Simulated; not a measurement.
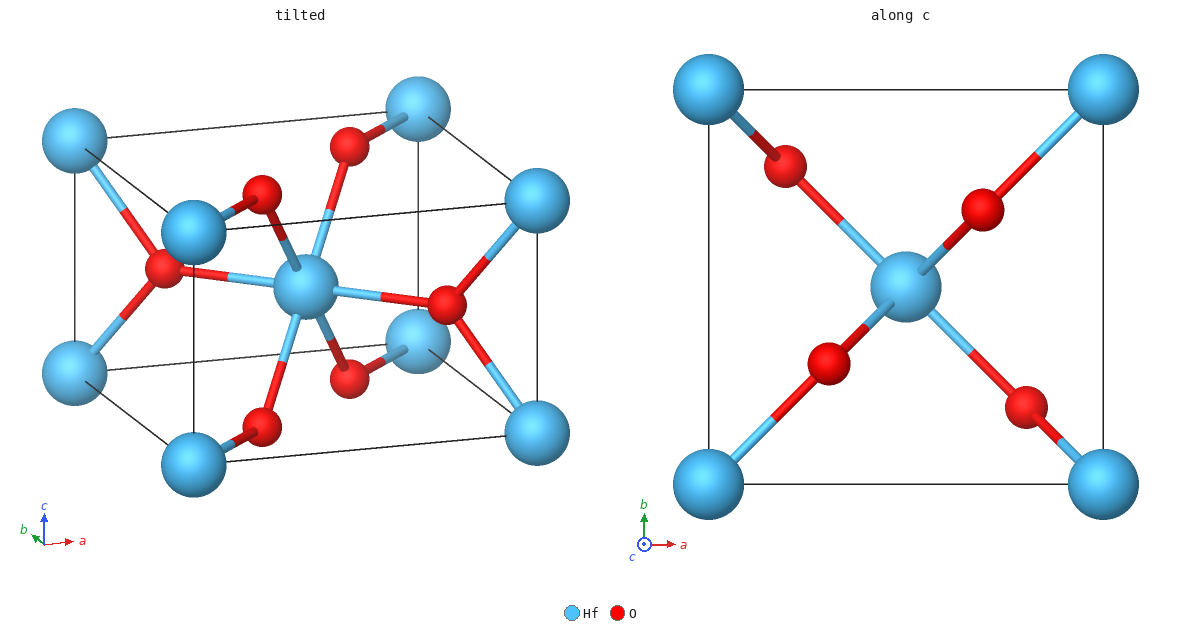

This ball-and-stick model is shown slightly off an axis and along the c axis. The parallelepiped is the conventional unit cell. Cell: a = 4.88 Å, b = 4.88 Å, c = 3.24 Å, α = 90.00°, β = 90.00°, γ = 90.00°.

The structure was taken from a structure listed in the Materials Project. Earlier steps of the study, as a rule a relaxation of our own, may have changed the cell and positions, so they can lie some per cent off the listed ones. It was run through an electronic-structure code as a DFT input.

**Describe the arrangement of the atoms.**

The formula is HfO$_{2}$. Its lattice is primitive tetragonal, its space group P4_2/mnm (No. 136). The arrangement is known as rutile. The cell has 6 atoms, namely 2 Hf, 4 O. Each Hf atom is coordinated by six O in a distorted octahedral arrangement at about 2.1 Å. O is coordinated by three Hf at about 2.1 Å. Some metal-metal contacts may not be counted. The bonds build a three-dimensional framework.

The numbers come from DFT PBE, scalar-relativistic, plane waves, PAW, using 420 eV cutoff, 6×6×8 k-mesh, Gaussian smearing of 0.02 eV, no spin polarisation.

**Is it conducting or gapped at this level?**

An insulator at this level, with a gap of 3.90 eV, direct.

**Predict the Bader charges.**

Hf +2.66 e; O -1.33 e.

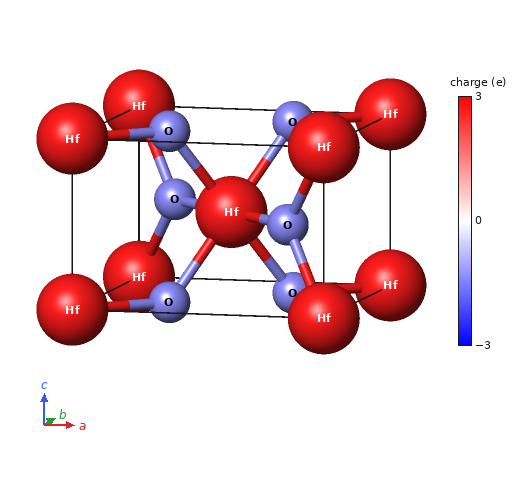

The atoms coloured by those charges. The run's cell of 6 atoms is drawn.

**Does this geometry sit at a stationary point of the energy?**

Yes. All forces vanish to within 0.01 eV/Å. The pressure is 0.0 GPa, close to zero.

The PBE single point behind this (6 atoms in its input) took 3.2 min on one thread of Intel Xeon at 2.5 GHz (Skylake/Cascade Lake), with a peak memory of 0.57 GiB. The command was `dft run input.yaml --threads 1 --pin off --max-ram 2560MiB --backend cpu --events-out ev --progress --plain --runs-dir out`. The host was shared, and the program was a development build.
